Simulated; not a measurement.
A series of calculations on Rb

**1. Relaxation**

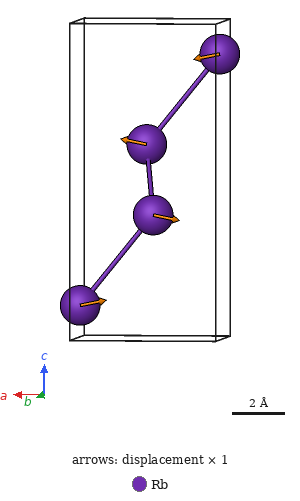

A relaxation of crystalline Rb (set up in Pnma) (coarse preliminary run). The starting structure is drawn; orange arrows show the displacements (the part carried along by the change of the cell is left out), at their true length.

Style: ball-and-stick. Shown: the cell of the calculation, from a free direction.

These are results of an electronic-structure code, DFT PBEsol, scalar-relativistic, plane waves, PAW, not measurements. (plane-wave cutoff 420 eV; k-point mesh 4 × 4 × 2; occupations gaussian; smearing width 0.1 eV; no spin polarisation; cell and atoms relaxed; force threshold 0.05 eV/Å; at most 80 steps)

> Describe the change and its energy.

The largest moves relative to the cell, 1.08 Å, are those of Rb atoms. The drawn cell changes as follows: a 5.740 → 5.014 Å (−12.7 %), b 4.640 → 4.536 Å (−2.2 %), c 12.380 → 15.478 Å (+25.0 %); the volume changes by +6.7 %. Among the contacts that change: Rb–Rb 3.563 → 5.085 Å, Rb–Rb 6.281 → 5.004 Å, Rb–Rb 5.740 → 5.014 Å, Rb–Rb 4.558 → 4.716 Å. Among the angles between lasting bonds that change: Rb–Rb–Rb 132.3° → 153.4°, Rb–Rb–Rb 130.6° → 116.5°, Rb–Rb–Rb 78.1° → 64.2°. The space group stays Pnma (No. 62). After 9 accepted moves (10 points after the start) the energy has fallen by 286 meV per atom. The largest force component goes from 0.7 to 0.016 eV/Å. Pressure: 0.95 GPa at the start and 0.03 GPa at the end. At 1 point the geometry stayed and the basis and grid were re-selected for the new cell (energy shift of 0.2 meV per atom at most each time). Cost: 74 s on 1 thread of Arm Neoverse V1, on a shared host, peak memory 0.49 GiB.

**2. Relaxation**

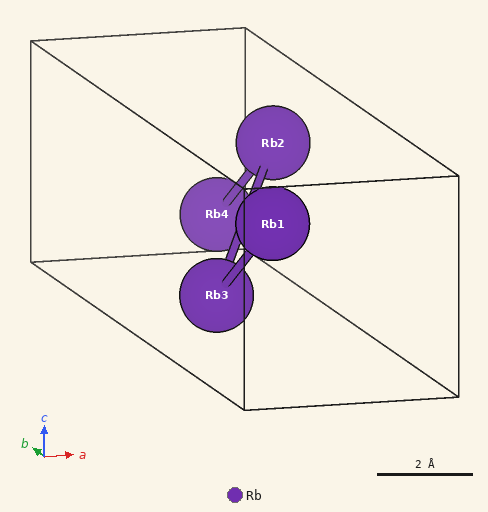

A crystal of Rb (set up in Pnma), before the relaxation. Style: ball-and-stick. Shown: the cell of the calculation, reduced to other axes, from a free direction. Lengths and directions refer to the drawn axes.

Case: uniaxial strain along a of -1.5 %; b, c and atoms relaxed.

All numbers below come from an electronic-structure code, DFT PBEsol, scalar-relativistic, plane waves, PAW.

The input:
```yaml
crystal:
  lattice:
    - [4.766091037, 0.0, 0.0]
    - [0.0, 4.7125926732, 0.0]
    - [0.0, 0.0, 15.7349974804]
  atoms:
    - { symbol: Rb, position: [0.2503903452, 0.25, 0.8813886927] }
    - { symbol: Rb, position: [0.2496096548, 0.75, 0.3813886927] }
    - { symbol: Rb, position: [0.7503903452, 0.25, 0.6186113073] }
    - { symbol: Rb, position: [0.7496096548, 0.75, 0.1186113073] }
basis:
  ecutwfc: 420
kpoints:
  mp_grid: { grid: [12, 12, 4] }
hamiltonian:
  xc: pbesol
scf:
  occupations: { method: gaussian, width: 0.1 }
output:
  forces: true
  stress: true
  eigenvalues: true
relax:
  adjacent_minimum: "off"
  f_tol: 0.008
  max_steps: 40
  cell: { stress_tol: 0.015, fix: [a, angles] }
```

Run as
```bash
dft run input.yaml --threads 1 --pin off --max-ram 2560MiB --backend cpu --events-out ev --progress --plain --runs-dir out
```

> Where does the relaxation end?

The atoms keep their places relative to the cell (all moves are under 0.005 Å). The volume changes by −0.2 %, with a 4.713 → 4.665 Å (−1.0 %), b 15.735 → 15.858 Å (+0.8 %), c unchanged at 4.766 Å. Near-neighbour distances that change, for instance: Rb1–Rb1 4.713 → 4.665 Å, Rb1–Rb3 4.772 → 4.796 Å, Rb1–Rb4 5.015 → 5.031 Å. After 2 accepted moves (3 points after the start) the energy has fallen by 0.2 meV per atom. Largest force component: 0.0018 eV/Å at the start, 0.00028 eV/Å at the end. Pressure: 0.02 GPa at the start and 0.02 GPa at the end. At 1 point the geometry stayed and the basis and grid were re-selected for the new cell (energy shift of less than 0.05 meV per atom at most each time). The run took 3.3 min on 1 thread of Arm Neoverse V1 (shared host), peak memory 1.1 GiB.

Step by step:

```csv
step,"E − E(0), meV/atom","largest force component, eV/Å","pressure, GPa","volume, Å³/atom",note
0,0.00,0.0018,0.02,88.355,
1,-0.03,0.0014,0.02,88.336,
2,-0.20,0.0003,0.02,88.151,
3,-0.20,0.0003,0.02,88.151,"same geometry, new basis"
```

After the run, drawn alike:

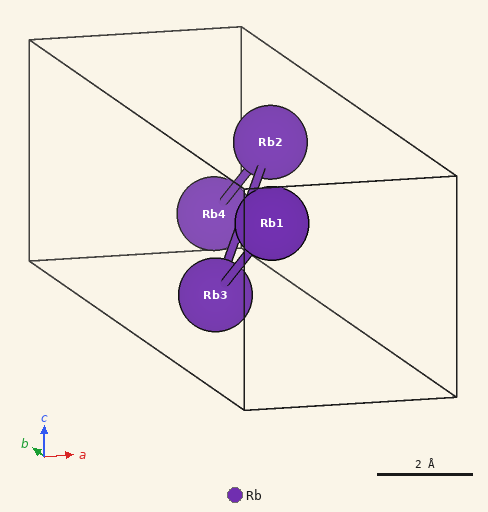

**3. A change**

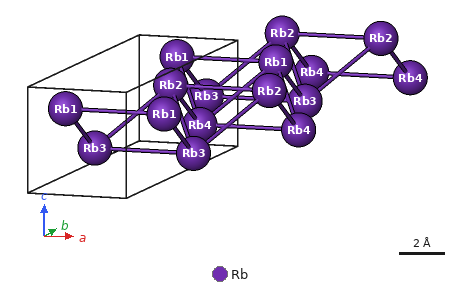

The starting point is solid Rb. The picture is a ball-and-stick view of the cell of the calculation, reduced to other axes, repeated 2 × 2 × 1 with one cell outlined, seen slightly off an axis. Lengths and directions refer to the drawn axes.

These are results of DFT PBEsol, scalar-relativistic, plane waves, PAW, not measurements. Settings: plane-wave cutoff 420 eV; k-point mesh 12 × 12 × 4; occupations gaussian; smearing width 0.1 eV; no spin polarisation.

Change: Uniaxial strain along a, −4.5 %, is applied. The b and c axes and the atoms are relaxed.

**What is the effect?**

Energy change: +2.1 meV per atom. The volume changes by −2.5 %, with a 4.695 → 4.662 Å (−0.7 %), b 15.676 → 16.109 Å (+2.8 %), c 4.839 → 4.621 Å (−4.5 %). The largest moves relative to the cell, 0.006 Å, are those of Rb1, Rb2, Rb3 and Rb4. Rb3 goes along [0 −1 1]. Some distances before and after: Rb–Rb 4.839 → 4.621 Å, Rb–Rb 4.777 → 4.813 Å, Rb–Rb 4.695 → 4.662 Å, Rb–Rb 5.019 → 5.045 Å.

Drawn alike, the variant:

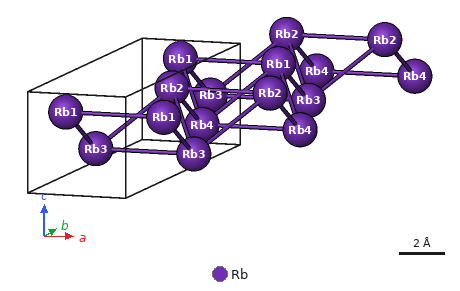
